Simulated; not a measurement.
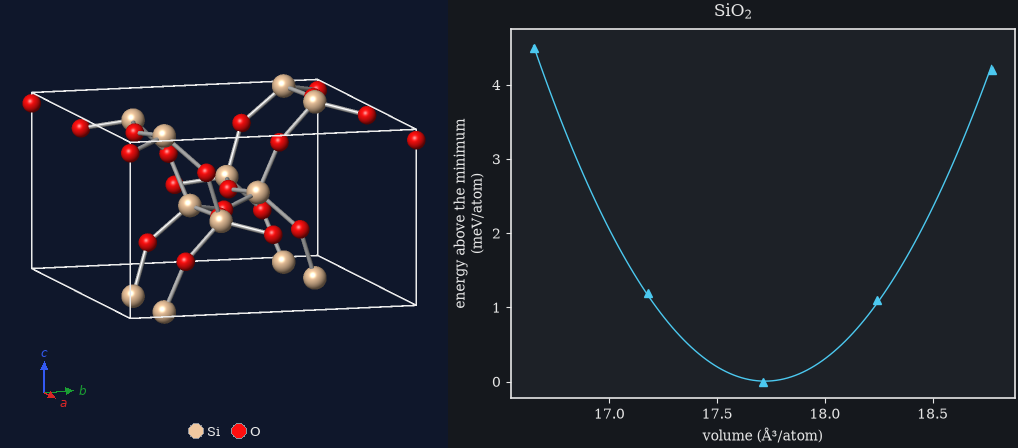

The picture above shows the energy above the minimum against volume for SiO₂, space group Ima2 (No. 46). The conventional cell is drawn beside the plot.

The given structure:
```
CELL_PARAMETERS angstrom
-4.89162 4.26788 2.54508
4.89162 -4.26788 2.54508
4.89162 4.26788 -2.54508
ATOMIC_POSITIONS crystal
Si 0.84976 0.59181 0.44085
Si 0.15096 0.40891 0.55915
Si 0.84976 0.90891 0.75795
Si 0.15096 0.09181 0.24205
O 0.92391 0.76755 0.27116
O 0.49639 0.65275 0.72884
O 0.92391 0.15275 0.65636
O 0.49639 0.26755 0.34364
O 0.92100 0.77295 0.64805
O 0.12491 0.27295 0.35195
O 0.06145 0.56145 0.50000
O 0.06145 0.06145 0.00000
```

Computed with an electronic-structure code: third-order Birch-Murnaghan fit to density functional energies at scaled volumes of the given relaxed cell, shape and atoms relaxed at each volume (as far as symmetry leaves them free); energies count from the fitted minimum; plane waves with PAW datasets, Γ-centred k mesh. Level: LDA, no spin polarisation.

wave cutoff 420 eV; k mesh 6×6×6; occupations Gaussian; smearing width 0.02 eV.

From this curve and the settings, what does the calculation give for the pressure and gap on the k mesh at the same points?

The pressure falls from 1.42 GPa at volume 16.648 Å³/atom to −1.38 GPa at 18.774 Å³/atom, and changes sign near 17.71 Å³/atom. The gap on the k mesh stays open and runs from 5.751 eV at volume 16.648 Å³/atom to 5.482 eV at 18.774 Å³/atom.

```json
{"volume (Å³/atom)": "16.648", "pressure (GPa)": "1.42", "gap on the k mesh (eV)": "5.751"}
{"volume (Å³/atom)": "17.180", "pressure (GPa)": "0.73", "gap on the k mesh (eV)": "5.707"}
{"volume (Å³/atom)": "17.711", "pressure (GPa)": "0.00", "gap on the k mesh (eV)": "5.675"}
{"volume (Å³/atom)": "18.242", "pressure (GPa)": "-0.65", "gap on the k mesh (eV)": "5.642"}
{"volume (Å³/atom)": "18.774", "pressure (GPa)": "-1.38", "gap on the k mesh (eV)": "5.482"}
```

Limits of the calculation: pressure derivative unusual.

Wall times with 12 atoms in the input, where recorded: LDA fixed-volume relaxation (4 runs), 93 s to 4 min each; LDA cell relaxation, 7.8 min. They ran on 2 threads of virtual AMD Turin (Zen 5). Launch command: `dft run input.yaml --threads 2 --pin off --max-ram 5120MiB --backend cpu --events-out ev --progress --plain --runs-dir out`. The times give a sense of scale, and aren't a controlled comparison. The hosts were shared, and the program was a development build.
